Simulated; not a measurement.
Run report: Ti, single-point calculation

- system: Ti (slab, 4 atoms in the cell)
- method: DFT PBE, scalar-relativistic, plane waves, PAW, no spin polarisation

The structure derives from an entry of the Crystallography Open Database. It belongs to a series of runs on one base structure; here: repeats removed: 1. Figures and captions count atoms from 1; the log counts them from 0 in places.

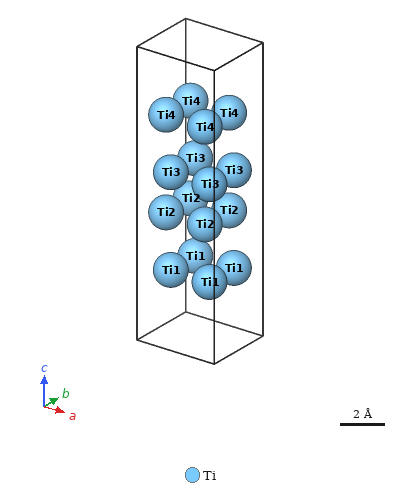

Figure 1. The structure as given in the input (spheres-only view of the 2 × 2 repeat of the cell, with the vacuum cut short, seen slightly off an axis; atoms are numbered from 1 in the order of the input). An atom can appear more than once, as a periodic image.

### Input
```yaml
crystal:
  lattice:
    - [2.9384580613, 0.0, 0.0]
    - [-1.4692290307, 2.544779329, 0.0]
    - [0.0, 0.0, 21.9759510208]
  atoms:
    - { symbol: Ti, position: [0.6666666667, 0.3333333333, 0.3412821585] }
    - { symbol: Ti, position: [0.3333333333, 0.6666666667, 0.4470940528] }
    - { symbol: Ti, position: [0.6666666667, 0.3333333333, 0.5529059472] }
    - { symbol: Ti, position: [0.3333333333, 0.6666666667, 0.6587178415] }
basis:
  ecutwfc: 420
kpoints:
  mp_grid: { grid: [12, 12, 1] }
hamiltonian:
  xc: pbe
scf:
  occupations: { method: gaussian, width: 0.1 }
output:
  forces: true
  stress: true
  eigenvalues: true
  write_density: true
  write_potential: true
  elf: true
  volumetric_format: npy
efield:
  axis: 3
  dipole_correction: true
  ramp_width: 0.04
```

Launch command:
```bash
dft run input.yaml --threads 1 --pin off --max-ram 2560MiB --backend cpu --events-out ev --progress --plain --runs-dir out
```

### What the program printed
```
Engine: dft, aarch64-unknown-linux-gnu
Pseudopotentials: kind: paw
Pseudopotential: Ti, paw, valence charge 12, recommended cutoff 420 eV (normal), Ti.paw
Functional definition: PBE
  parameter kappa = 0.804
  parameter beta = 0.06672455060314922
  exchange = pbe_x(kappa = kappa, mu = beta*pi^2/3)
  correlation = pbe_c(beta = beta)
Crystal: 4 atoms, lattice volume = 164.330 Å³
Basis set: ecut = 420 eV, 3169 PW (Γ), exchange–correlation on 40×40×300 points (8 copies of the dense FFT grid, shifted against one another)
Bands: 29, of which v1, the nominal top of the filled ones, is band 24 counted from 1 (23 counted from 0)
Symmetry: 6 space group operations
k-points: 19 of 144 (time reversal used)
Non-local potential: Ti, projectors of the file, l = 0: 3, l = 1: 2, l = 2: 3, l = 3: 1
PAW form: soft (Blöchl's): semilocal exchange-correlation on the pseudo side does not see the compensation charge
PAW one-centre angular grid: Ti, 590 points (default); XC on 64 Gauss nodes
Initial density: superposition of atomic densities (neutral atoms: chi_scale 0, normalization atom), corrected by the library's trained network
Initial wavefunctions: pseudopotential atomic-orbital guess
Functional: x = pbe(κ = 0.804, μ = 0.2195149727645171), c = pbe(β = 0.06672455060314922)
SCF iter   1: F=—  HF=-9996.740554 eV  |F-HF|=—  |Δ(HF+E_count)|=         —  Δρ=7.53e-3  dr2=4.88e-1  ethr=1.77e-3  p=0.000 e·Å  D=1.35e-13 V/Å  ΔV_dip=-0.00 eV  dr2_dipole=2.81e-7  V_vac-E_F(+/−)=4.11/4.11 eV  ⟨swp⟩=7.7  Hψ=2626  notcnv=0
efield: sawtooth ramp at fractional position 0.9800 (placed from the atoms, in the widest stretch of the axis that holds none; the zero of the levels goes with the place), width 0.0400; the density the first Hamiltonian is built on has a dipole p = 0.000 e·Å; the dipole correction subtracts the counter field D = 1.35e-13 V/Å, which shifts the + side's vacuum level by -0.00 eV against the − side's; the planar-averaged density in the ramp window peaks in size at 1.2e-4 e/Å³
preconditioner: auto → LDOS  [metal: Δε(μ)=0.007 eV  Ē_g=2.094 eV  σ=0.100 eV  W_gap=0.04  n_scr=14 (ndim 8)  ℏωp=11.6 eV  f_vac=0.495  D(μ)=9.08/eV (n_scr^D=100)  β→1.0]
SCF iter   2: F=—  HF=-9996.729673 eV  |F-HF|=—  |Δ(HF+E_count)|=   1.09e-2  Δρ=2.59e-3  dr2=1.87e-2  ethr=1.02e-3  p=-0.000 e·Å  D=-1.10e-5 V/Å  ΔV_dip=0.00 eV  dr2_dipole=1.77e-6  V_vac-E_F(+/−)=4.41/4.41 eV  ⟨swp⟩=2.0  Hψ=780  notcnv=0
SCF iter   3: F=—  HF=-9996.729822 eV  |F-HF|=—  |Δ(HF+E_count)|=   1.48e-4  Δρ=1.04e-3  dr2=5.40e-3  ethr=3.90e-5  p=-0.000 e·Å  D=-2.77e-6 V/Å  ΔV_dip=0.00 eV  dr2_dipole=9.45e-9  V_vac-E_F(+/−)=4.41/4.41 eV  ⟨swp⟩=2.8  Hψ=899  notcnv=0
SCF iter   4: F=—  HF=-9996.729631 eV  |F-HF|=—  |Δ(HF+E_count)|=   1.90e-4  Δρ=3.28e-4  dr2=2.79e-4  ethr=1.12e-5  p=-0.000 e·Å  D=-2.85e-6 V/Å  ΔV_dip=0.00 eV  dr2_dipole=4.06e-9  V_vac-E_F(+/−)=4.44/4.44 eV  ⟨swp⟩=1.7  Hψ=598  notcnv=0
SCF iter   5: F=—  HF=-9996.729719 eV  |F-HF|=—  |Δ(HF+E_count)|=   8.79e-5  Δρ=1.64e-4  dr2=4.63e-5  ethr=5.81e-7  p=-0.000 e·Å  D=-1.98e-6 V/Å  ΔV_dip=0.00 eV  dr2_dipole=2.93e-9  V_vac-E_F(+/−)=4.46/4.46 eV  ⟨swp⟩=2.5  Hψ=801  notcnv=0
SCF iter   6: F=—  HF=-9996.729772 eV  |F-HF|=—  |Δ(HF+E_count)|=   5.29e-5  Δρ=8.12e-5  dr2=3.04e-5  ethr=9.65e-8  p=-0.000 e·Å  D=-5.99e-7 V/Å  ΔV_dip=0.00 eV  dr2_dipole=2.05e-9  V_vac-E_F(+/−)=4.47/4.47 eV  ⟨swp⟩=2.4  Hψ=910  notcnv=0
SCF iter   7: F=—  HF=-9996.729774 eV  |F-HF|=—  |Δ(HF+E_count)|=   2.36e-6  Δρ=2.31e-5  dr2=9.43e-7  ethr=6.34e-8  p=-0.000 e·Å  D=-1.31e-7 V/Å  ΔV_dip=0.00 eV  dr2_dipole=4.10e-10  V_vac-E_F(+/−)=4.48/4.48 eV  ⟨swp⟩=1.4  Hψ=585  notcnv=0
SCF iter   8: F=-9996.729776 eV  HF=-9996.729776 eV  |F-HF|=8.68e-8  |Δ(HF+E_count)|=   1.29e-6  Δρ=6.73e-6  dr2=4.17e-8  ethr=2.08e-10  p=0.000 e·Å  D=1.42e-7 V/Å  ΔV_dip=-0.00 eV  dr2_dipole=2.46e-11  V_vac-E_F(+/−)=4.48/4.48 eV  ⟨swp⟩=12.1  Hψ=4514  notcnv=0
SCF 1 converged in 8 iterations: F = -9996.729776 eV  dr2 = 4.17e-8
  greatest PAW one-centre occupation: 0.999 electrons in one spin orbital (limit 2), on the Ti atom at site 1 (counted from 0), in its partial waves of l = 0
WARN: The output density's exchange-correlation potential varies sharply where the density is thin. Do not read a vacuum level from v_tot or v_xc, or from such a field of the output density. On a cell that repeats whose density bears no net charge and no dipole along the vacuum's axis use v_es (v_loc + v_h of the components); under efield.dipole_correction with no amplitude use v_es + v_field, which holds any external_charges[].barrier, or the levels of the report's work_function block, which leave it out; under a non-zero efield.amplitude the vacuum is tilted and has no level; on a cell that repeats and bears such a dipole with no correction it is tilted too, and efield.dipole_correction with no amplitude gives each side of its ramp a level where efield: is served; in a cell that repeats whose density bears a net charge (total_charge, or a fill off its count) it is curved and has none; of a slab under crystal.periodic whose density bears no net charge use v_es, which has a level on each side, short of where the two are joined; of another it falls or rises all the way out and has none; of a slab beside external_charges read slab_vacuum_level instead, which it has where they leave it neutral. The grid or the basis barely resolves most such structure, and the values can differ between equally converged runs; as a rule a tighter scf.convergence.dr2_threshold does not remove it. Where the density itself ripples (under the LDA too) a higher basis.ecutwfc lessens it. The files hold the spikes' plane waves up to the density's cutoff. Files: v_tot_of_output_density and the like, and their columns of v_z.tsv (output.write_potential); v_xc_of_output_density and the like, and their columns of v_comp_z.tsv (output.write_potential_components). Measured: with its Gaussian average of σ = 0.25 Å subtracted twice, the exchange-correlation potential is over 0.1 eV at 1174 of the grid points where the equally averaged density (valence and model cores) is under 1e-3 e/Å³, and 0.581 eV at the most among them, at an averaged density of 1.5e-7 e/Å³. The input density's (outcome.potential() and, of a run that writes arrays, v_tot and v_xc) is over 0.1 eV, so measured, at 24 points of its own thin density, 0.137 eV at the most. See output.write_potential in the manual, Limitations
SCF converged after 8 iterations
Free energy (F): -9996.729776 eV
Harris-Foulkes:  -9996.729776 eV  (|F-HF|=8.68e-8)
Internal energy: -9996.681703 eV  (E = F + TS)
E sigma→0 (E₀):  -9996.705739 eV
Entropy (-TS):   -0.048073 eV (-12.018 meV/atom)
Fermi energy:    3.232930 eV
Dipole field:    D = -0.000007 V/Å  (p = -0.000007 e·Å, saw-weighted, corrected)
Work function:   Φ+ = 4.4777 eV   Φ− = 4.4775 eV
Levels:          The Fermi level and band energies are counted from a zero that moves with the ramp; work functions are not
--- Per-component energies (eV) ---
  E_band       = -1115.463258
  E_kinetic    = 1085.427196
  E_local      = -38300.036378  (includes V_loc(G=0)·N_el)
  E_nonlocal   = 34.190277
  E_hartree    = 18616.411333
  E_xc         = -386.919099
  E_vxc        = -483.741828  (∫ρ·V_xc dr)
  E_paw        = -4190.690382  (= ΣΔE_a)
  E_vpaw       = -684.127845  (= ΣTr[D̂ρ^β])
  E_aug_tail   = 0.000470  (compensation charges beyond the density's cutoff)
  E_efield     = 0.000000  (sawtooth field / dipole correction)
  E_vefield    = 0.000000  (∫n·V_field dr)
  E_ewald      = 13144.934880
  E_smearing   = -0.048073  (= −TS)
  E_closure    = -0.000000  (closes the sum)
  Σ components = -9996.729776   (vs F -9996.729776, Δ=0.00e0)
--- Forces (eV/Å), atoms counted from 1 ---
  atom   1  Ti     0.00000000     0.00000000     0.51428472
  atom   2  Ti    -0.00000000     0.00000000    -0.70207963
  atom   3  Ti     0.00000000     0.00000000     0.70208120
  atom   4  Ti     0.00000000    -0.00000000    -0.51428285
  max |Σ_I F_I| component: 3.44e-6 eV/Å
--- Stress (GPa, compression-positive) ---
       -1.554095       0.000000      -0.000000
        0.000000      -1.554095      -0.000000
       -0.000000      -0.000000      -1.906027
  P = ⅓ Tr σ = -1.6714 GPa (-16.714 kbar)
--- Band table (eV; the first three rows and the last of 19) ---
  k-point 0: bands = ["-53.6965", "-53.6952", "-53.4782", "-53.4102", "-30.1614", "-30.0945", "-29.7963", "-29.6589", "-29.6589", "-29.6583", "-29.6583", "-29.5072", "-29.4634", "-29.4634", "-29.4133", "-29.4133", "-2.5278", "-1.5703", "-0.3944", "0.4275", "3.0850", "3.2281", "3.5600", "3.8223", "3.9332", "3.9332", "3.9829", "3.9829", "4.0034"]
  k-point 1: bands = ["-53.6914", "-53.6902", "-53.4727", "-53.4067", "-30.1507", "-30.0894", "-29.8025", "-29.6932", "-29.6833", "-29.6666", "-29.6658", "-29.5222", "-29.4780", "-29.4717", "-29.4414", "-29.4186", "-2.3376", "-1.3881", "-0.2172", "0.5943", "3.0489", "3.1863", "3.4771", "3.5605", "3.7571", "3.8194", "3.9984", "4.0408", "4.1006"]
  k-point 2: bands = ["-53.6775", "-53.6767", "-53.4575", "-53.3974", "-30.1212", "-30.0764", "-29.8374", "-29.7829", "-29.7371", "-29.6874", "-29.6862", "-29.5907", "-29.5140", "-29.4942", "-29.4924", "-29.4336", "-1.7946", "-0.8776", "0.2670", "1.0393", "2.8068", "2.9205", "3.1367", "3.3681", "3.5136", "3.5480", "3.9149", "4.1625", "4.2955"]
  k-point 18: bands = ["-53.6111", "-53.6111", "-53.3683", "-53.3683", "-30.0223", "-30.0223", "-29.9964", "-29.9964", "-29.9914", "-29.9846", "-29.7996", "-29.7739", "-29.7739", "-29.6911", "-29.5699", "-29.5699", "1.7335", "1.9578", "1.9952", "1.9952", "2.0066", "2.5360", "2.5360", "3.1699", "3.1699", "3.3213", "3.3413", "3.5116", "3.5116"]
```

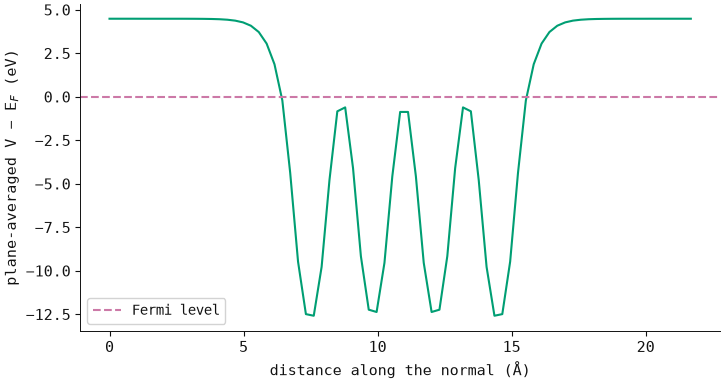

Figure 2. Plane average of the electrostatic potential energy of an electron across the cell, from the Fermi level. The vacuum level lies 4.48 eV above the Fermi level.

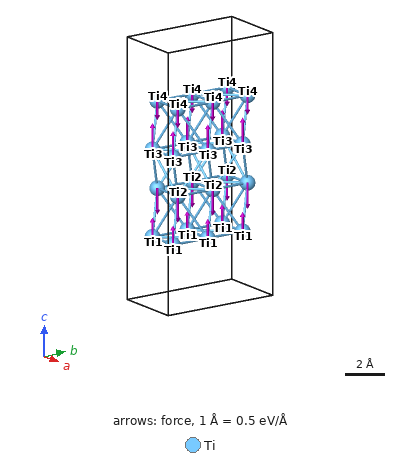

Figure 3. Forces on the atoms as pink arrows (ball-and-stick view of the 2 × 3 repeat of the cell, with the vacuum cut short, seen slightly off an axis; atoms are numbered from 1 in the order of the input). The largest act on Ti2, Ti3 (0.70 eV/Å); Ti1, Ti4 (0.51 eV/Å). The geometry is not a stationary point of this energy.

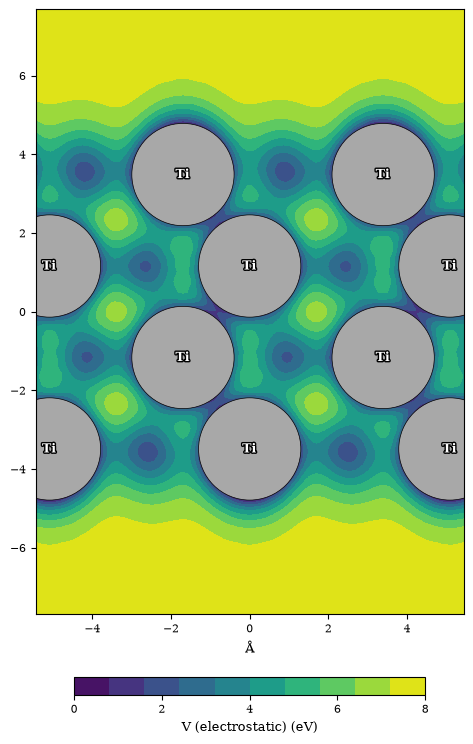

Figure 4. Electrostatic potential energy of an electron on the (110) plane of the calculation cell, a cut from vacuum to vacuum. Grey discs, where drawn, cover atomic cores. The plotted fields are those of the smooth pseudo-waves, so they aren't physical inside the PAW spheres.

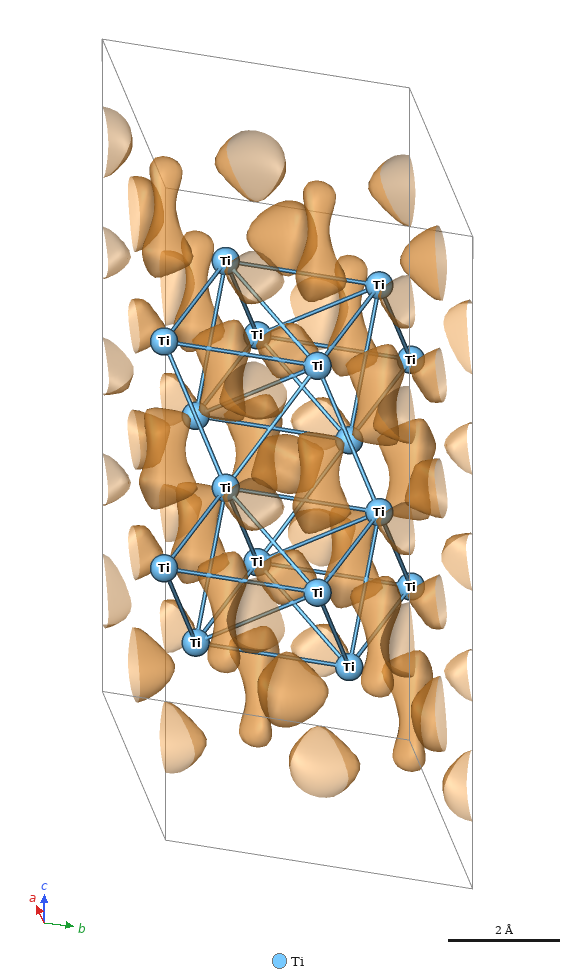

Figure 5. Isosurface of the ELF at 0.55 (orange), seen at an oblique angle. Only the valence region is drawn (cores and ρ < 0.01 e/Å³ removed). Sticks mark near contacts. Values along some short contacts: Ti–Ti (2.88 Å): the ELF is about 0.25 at the midpoint (no shared electron pair). Ti–Ti (2.94 Å): the ELF is about 0.25 at the midpoint; no localised pair between them.

### Key numbers

```tsv
quantity	value
outcome	converged
electrons treated	48
free energy	−9996.7298 eV
work function, top face	4.48 eV
work function, bottom face	4.48 eV
Fermi energy	3.233 eV
gap on the k-point mesh	none (metallic)
work function (upper face)	4.48 eV
largest force (length of the vector)	0.702 eV/Å
hardware	1 thread of Arm Neoverse V1, 24 GiB of memory available, shared host
wall time	13 s
peak memory	0.36 GiB
```

The program warns: the exchange-correlation potential is rough where the density is thin.
